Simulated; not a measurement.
System: Rh (space group Fm-3m).

Method: plane-wave DFT, no spin polarisation; energies at scaled volumes of the given cell, shape and fractions fixed, counted from the fit's minimum, third-order Birch-Murnaghan fit. All runs: no spin polarisation.

- k mesh: 8×8×8
- occupations: Fermi–Dirac
- smearing width: 0.05 eV
- potentials: built-in PAW
- wave cutoff: 420 eV
- density cutoff: 1680 eV

What does the calculation give for the energy against volume, with one curve for each functional? The cases: PBE0; HSE06.

The fitted equilibrium volumes, smallest first, are HSE06 13.522, PBE0 13.532 Å³/atom. The fitted bulk moduli, smallest first, are HSE06 290.6, PBE0 293.1 GPa.

PBE0:
| volume (Å³/atom) | energy (meV/atom) |
| --- | --- |
| 12.85 | 34.87 |
| 13.12 | 11.96 |
| 13.40 | 1.23 |
| 13.67 | 1.30 |
| 13.94 | 10.81 |
| 14.22 | 28.74 |
| 14.49 | 53.99 |

HSE06:
| volume (Å³/atom) | energy (meV/atom) |
| --- | --- |
| 12.85 | 33.61 |
| 13.12 | 11.30 |
| 13.40 | 1.05 |
| 13.67 | 1.47 |
| 13.94 | 11.21 |
| 14.22 | 29.25 |
| 14.49 | 54.50 |

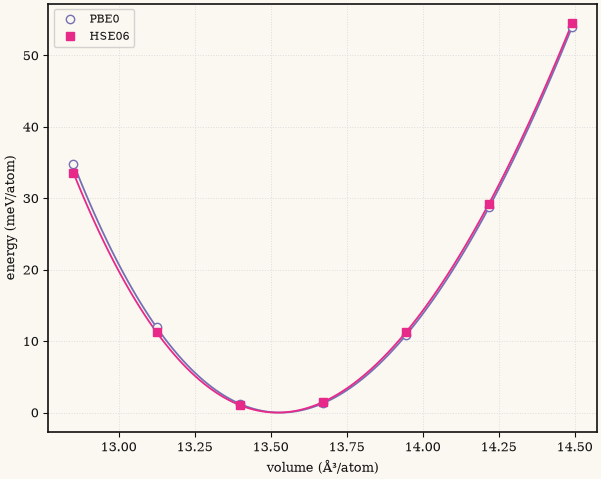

Note: coarse k mesh.

Cost: 16 timed runs behind this needed 11 s to 2.8 min of wall time each (median 18 s), on 2 threads of AMD EPYC 7R13 (Zen 3), plus one NVIDIA H100 GPU for 14 of the runs. The hosts were shared with other jobs. The program was a development build.
